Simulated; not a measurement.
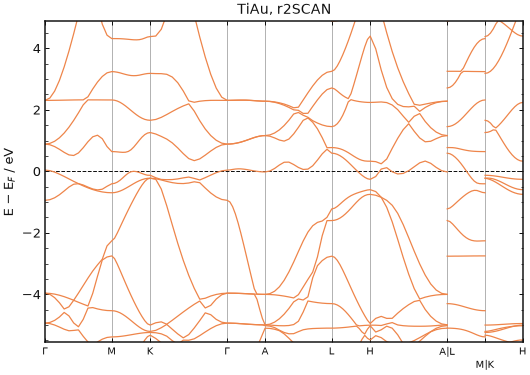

Band structure. Energies are counted from the Fermi level.

**Which Bravais lattice do the labels of the path belong to?**

A hexagonal (primitive) lattice: the path Γ–M–K–Γ–A–L–H–A|L–M|K–H runs through the special points of its Brillouin zone.

The input:

```yaml
crystal:
  lattice:
    - [2.9864759274, 0.0, 0.0]
    - [-1.4932379637, 2.5863640209, 0.0]
    - [0.0, 0.0, 4.554018]
  atoms:
    - { symbol: Au, position: [0.3333333333, 0.6666666667, 0.5] }
    - { symbol: Ti, position: [0.0, 0.0, 0.0] }
hamiltonian:
  xc: r2scan
  pseudopotentials: { kind: paw }
kpoints:
  mp_grid: { grid: [6, 6, 4] }
  band_path:
    path:
      - [[0.0, 0.0, 0.0], [0.5, 0.0, 0.0], [0.3333333333, 0.3333333333, 0.0], [0.0, 0.0, 0.0], [0.0, 0.0, 0.5], [0.5, 0.0, 0.5], [0.3333333333, 0.3333333333, 0.5], [0.0, 0.0, 0.5]]
      - [[0.5, 0.0, 0.5], [0.5, 0.0, 0.0]]
      - [[0.3333333333, 0.3333333333, 0.0], [0.3333333333, 0.3333333333, 0.5]]
    npoints: 14
scf:
  occupations: { method: fermi_dirac, width: 0.05 }
  n_extra_bands: 6
output:
  forces: true
  stress: true
  eigenvalues: true
  fatbands: false
```

System: TiAu, space group P-6m2 (No. 187), 2 atoms in the cell.

r2SCAN, built-in PAW, no spin polarisation, no spin-orbit coupling, 6×6×4 k mesh, 500 eV cutoff, Fermi-Dirac smearing of 0.05 eV.

**Metal, semiconductor or insulator?**

A metal: bands cross the Fermi level along this path.

**Which levels at K lie nearest to the Fermi level?**

At K the nearest levels lie 0.13 eV below and 1.26 eV above the Fermi level.

The k mesh is coarse (spacing up to 0.40 Å⁻¹), so the values aren't converged. Spin-orbit coupling is left out, which matters for Au. The PAW data sets were made with another functional. The cell is at −4 GPa in this functional. Most measured crystals of this composition in the Crystallography Open Database have another space group (No. 51). Bands are joined in order of energy, so crossings between the computed points show as kinks or gaps.

Cost: the r2SCAN band structure behind this (2 atoms in its input) took 6.7 s of wall time on 2 threads of Arm Neoverse V1, with a peak memory of 0.39 GiB. The command was `dft run input.yaml --threads 2 --pin off --max-ram 5632MiB --backend cpu --events-out ev --progress --plain --runs-dir out`. The host was shared with other jobs. The program was a development build.
